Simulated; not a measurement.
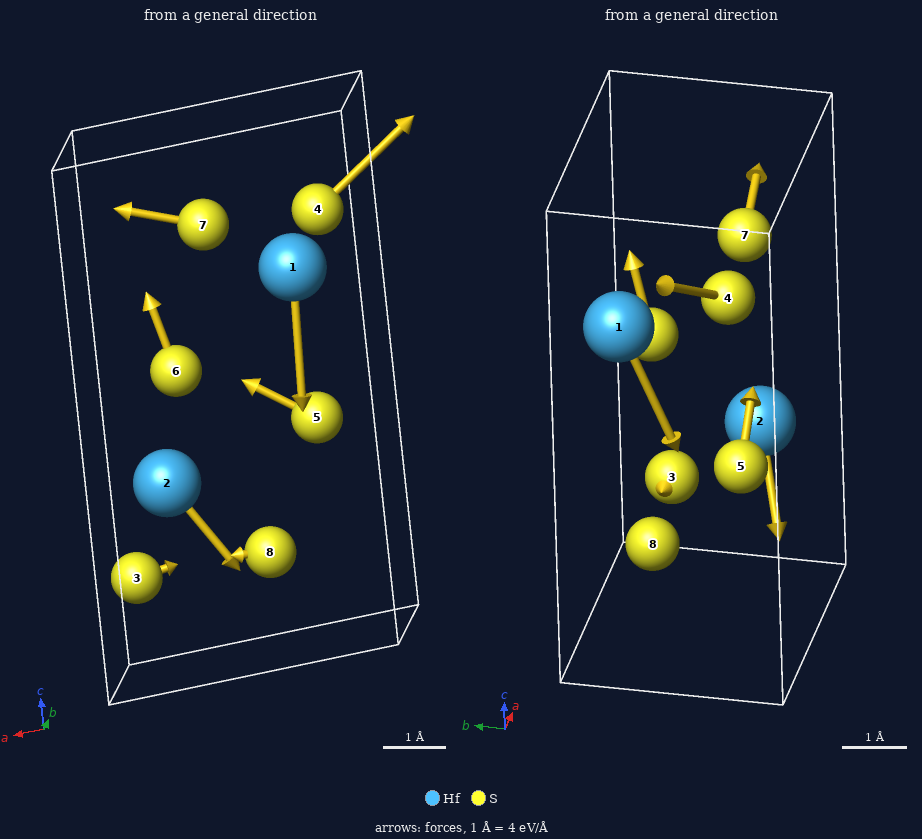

This spheres-only model is shown from two general directions. Lines trace the edges of the simulation cell. The arrows are the computed forces on the atoms.

System: HfS₃. The numbers come from an electronic-structure code, DFT PBEsol, scalar-relativistic, plane waves, PAW, using a cutoff energy of 420 eV, k-points on a 6×8×4 grid, Gaussian smearing of 0.05 eV, no spin polarisation.

### Are the atoms in equilibrium?

No. The atoms still feel forces of up to about 7.6 eV/Å, far above a usual threshold of 0.01 to 0.03 eV/Å.

Origin of the cell: a structure listed in the Materials Project. The cell was then strained or its atoms displaced on purpose. The program was used for an electronic-structure calculation on it.

The PBEsol single point behind this (8 atoms in its input) needed 67 s on 2 threads of Arm Neoverse V1, with a peak memory of 0.77 GiB. The host was shared with other jobs. The program was a development build.
